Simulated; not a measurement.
# HoTaO₄: what the fields show

Input file:

```
crystal:
  lattice:
    - [5.1145, 0.0, 0.0]
    - [0.0, 5.45546, 0.0]
    - [-0.5974807341, 0.0, 5.2682174151]
  atoms:
    - { symbol: Ta, position: [0.006525, 0.809095, 0.7566] }
    - { symbol: Ta, position: [-0.00434, 0.1862, 0.244862] }
    - { symbol: Ho, position: [0.509315, 0.269371, 0.750995], spin: 4.0 }
    - { symbol: Ho, position: [0.492568, 0.725117, 0.251114], spin: 4.0 }
    - { symbol: O, position: [0.225201, 0.934009, 0.503508] }
    - { symbol: O, position: [0.76467, 0.934342, 0.988172] }
    - { symbol: O, position: [0.778143, 0.061896, 0.502098] }
    - { symbol: O, position: [0.2304, 0.063999, 0.006657] }
    - { symbol: O, position: [0.254005, 0.587455, 0.898706] }
    - { symbol: O, position: [0.765848, 0.585005, 0.596572] }
    - { symbol: O, position: [0.750416, 0.422659, 0.091754] }
    - { symbol: O, position: [0.239656, 0.423145, 0.401563] }
hamiltonian:
  xc: pbe
  pseudopotentials: { kind: paw }
magnetization:
  spin_polarized: true
kpoints:
  mp_grid: { grid: [5, 5, 5] }
scf:
  occupations: { method: fermi_dirac, width: 0.05 }
output:
  forces: true
  stress: true
  eigenvalues: true
  write_density: true
  write_potential: true
  elf: true
  volumetric_format: npy
```

Run with:

```sh
dft run input.yaml --threads 4 --pin off --max-ram 11264MiB --backend cpu --events-out ev --progress --plain --runs-dir out
```

Below, planes, directions and counts refer to the conventional cell (a = 5.11 Å, b = 5.30 Å, c = 5.46 Å, α = 90.00°, β = 90.00°, γ = 96.47°).

Space group P1; changed on purpose from its base cell (atoms moved at random by about 0.05 A); computed pressure about 5 GPa in this cell; the SCF solution may not be the lowest one; no Hubbard U on the f states and no spin–orbit coupling; spin-polarised.

The calculation used Kohn-Sham DFT of a periodic cell, PBE, built-in PAW.

The density is the valence pseudo-density of a PAW calculation; it isn't the true density close to the nuclei.

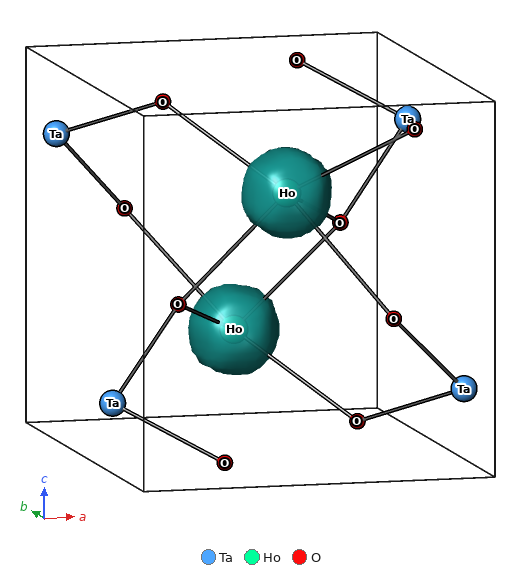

Figure 1. Isosurfaces of the spin density (up minus down) at +0.8 (teal) and −0.8 e/Å³ (pink), seen slightly off an axis. Sticks mark near contacts.

Question: Which atoms carry the moments, and with what signs?

Answer: The spin density sits on Ho: +3.9 μB (×2) in one cell of 12 atoms: parallel moments (a ferromagnetic arrangement) in this solution. The cell of the calculation (12 atoms) carries 8.0 μB of net spin moment. Only one sign reaches the isovalue.

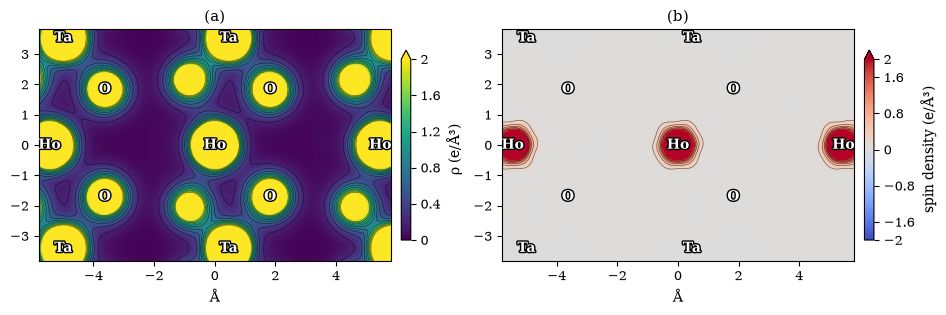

Figure 2. (a) valence pseudo-density; (b) spin density on the (11̄0) plane of the conventional cell.

Question: What does the map show?

Answer: Atoms in the plane: Ta, Ho and O. Atoms just off the plane (O, 0.3 Å away) can leave unmarked features too. Ho–O (2.50 Å): ρ at the midpoint is about 0.27 e/Å³. Between the atoms the lowest density in this plane is 0.02 e/Å³.

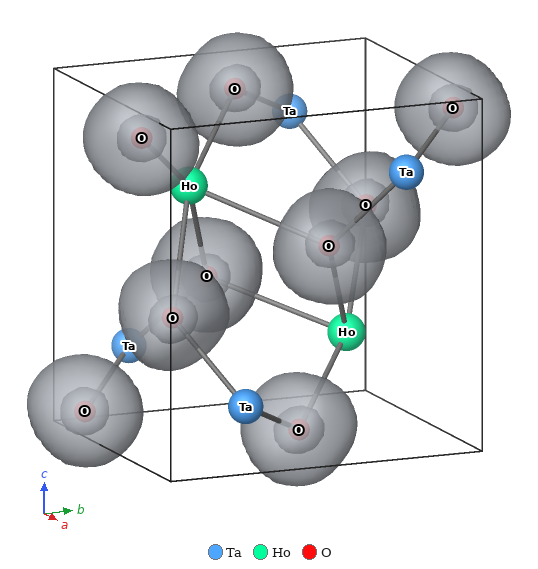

Figure 3. Isosurface of the ELF at 0.7 (grey), seen slightly off an axis. Core shells and regions of very low density are left out. Sticks mark near contacts.

Question: Where are the electrons localised?

Answer: At this value the surface marks out eight regions wrapped around O (the valence shell of each), counted in one cell of 12 atoms. Any copies at cell faces, edges or corners count once.


Ta–O (1.85 Å): the ELF peaks at about 0.80 in the valence shell of O, 0.6 Å from its nucleus, and drops to about 0.25 between the two atoms: no localised pair shows between them. Ho–O (2.23 Å): the ELF peaks at about 0.85 in the valence shell of O, 0.6 Å from its nucleus, and drops to about 0.15 between the two atoms (no shared electron pair shows on this line).

Timing: the PBE single point behind this (12 atoms in its input) took 15 min (wall time) on 4 threads of Arm Neoverse N1, with a peak memory of 3.7 GiB. The host was shared, so the time is rough. The program was a development build.
